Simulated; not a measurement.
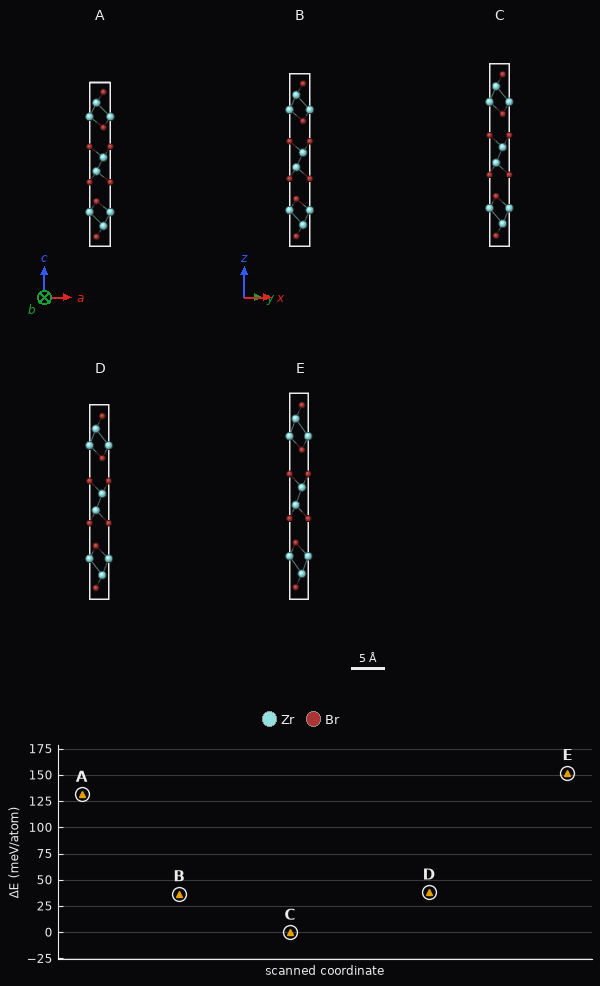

Frames of a one-coordinate scan of solid ZrBr (R-3m). x, y and z are the Cartesian axes of the input. A ball-and-stick model of the conventional cell (3 times the calculation's cell), seen along the b axis. Lengths and directions refer to the drawn axes.

Level of theory: DFT PBEsol, scalar-relativistic, plane waves, PAW. Settings: plane-wave cutoff 420 eV; k-point mesh 18 × 18 × 18; occupations gaussian; smearing width 0.15 eV; no spin polarisation. Energies (free energies at the smearing named) are counted from the cell as listed in its source, which wasn't relaxed.

Q: What is being scanned?

A: The ratio of the cell's length along z to its lengths across, counted as 1 for the reference, is changed at fixed volume (a c/a path), with the atoms kept at their fractional coordinates. In the frames the relative ratio is 0.85 (A), 0.92 (B), 1.00 (C), 1.10 (D), 1.20 (E). Of the computed points the lowest is at the relative ratio 1.00, 0.0 meV/atom. The unrelaxed reference is under a pressure of −1.1 GPa. The distortion keeps the space group R-3m. At the relative ratio 1.20 the cell of the drawing goes a 3.503 → 3.297 Å, b 3.503 → 3.297 Å, c 28.071 → 31.699 Å.

Run times: 5 of the runs behind this (PBEsol single point; inputs of 4 atoms) needed 65 s to 2 min of wall time each (median 72 s), on one thread of Arm Neoverse V1. Launch command: `dft run input.yaml --threads 1 --pin off --max-ram 2560MiB --backend cpu --events-out ev --progress --plain --runs-dir out`. The hosts were shared, and the program was a development build.
